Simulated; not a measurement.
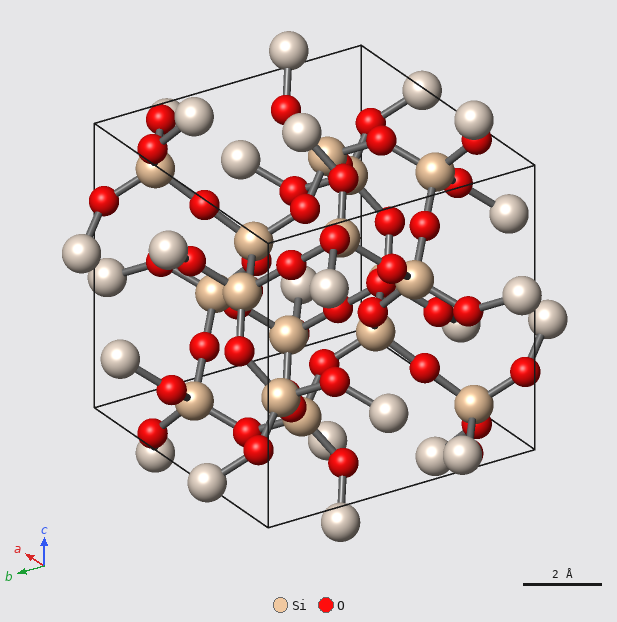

Structure drawing (ball-and-stick), viewed from a general direction. The lines enclose the conventional unit cell; boundary atoms appear with their images. Outside the box, the atoms bonded to those within are drawn, in fainter colours.

SiO2, space group Ia-3 (No. 206), a = 8.22 Å, b = 8.22 Å, c = 8.22 Å, α = 90.00°, β = 90.00°, γ = 90.00°.

Results below were computed with DFT LDA, scalar-relativistic, plane waves, PAW; the settings were plane waves up to 420 eV, k-points about 0.27 Å⁻¹ apart, Gaussian smearing of 0.02 eV, no spin polarisation.

Question: Predict the gap.

Answer: An insulator at this level, with a gap of 6.04 eV on the k-mesh (the true edges may lie between mesh points, so the gap can be somewhat smaller).

Its origin is a structure listed in the Materials Project. The cell was then strained or its atoms displaced on purpose. The atoms were relaxed in a fixed cell with DFT LDA, scalar-relativistic, plane waves, PAW.

Cost: the LDA relaxation behind this (24 atoms in its input) took 31 s on 4 threads of Intel Xeon at 2.5 GHz (Skylake/Cascade Lake), with a peak memory of 0.9 GiB. The host was shared, and the program was a development build.
